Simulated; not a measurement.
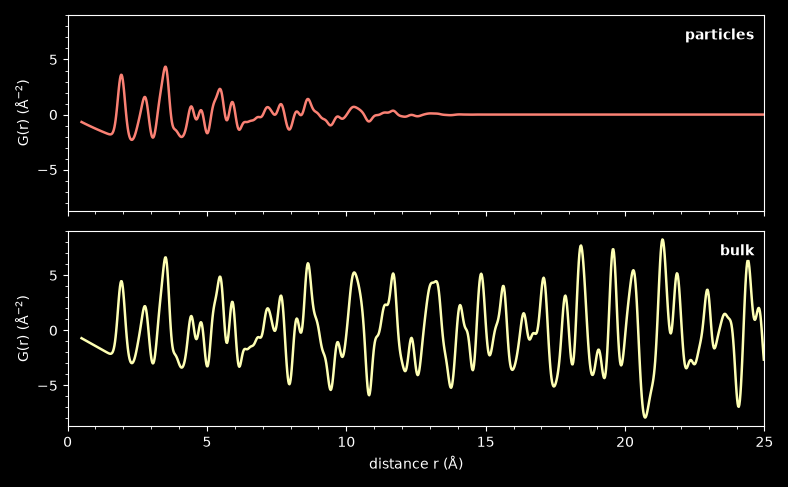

Computed X-ray G(r), with each pair weighted by the product of the atomic numbers (X-ray weights at Q = 0) and a uniform peak width σ = 0.12 Å, for spherical particles of Cr2O3 with the bulk structure: the bulk G(r) is multiplied by the envelope of a sphere of diameter D, 1 − 3r/2D + r³/2D³, with no surface relaxation. The number density is 0.113 atoms per Å³. Structure used: the input geometry of an electronic-structure calculation (not necessarily at equilibrium).

Estimate the particle diameter.

Answer. About 15 Å (1.5 nm): the signal is half of the bulk amplitude at r ≈ 5.2 Å and vanishes at r = D, fading from view somewhat earlier.

Roughly how many atoms does one particle hold?

Answer. About 200 (number density 0.113 Å⁻³ times πD³/6).

Cost: the run behind this (10 atoms in its input) took 5.4 s (wall time) on 4 threads (processor not recorded). The program was a development build.
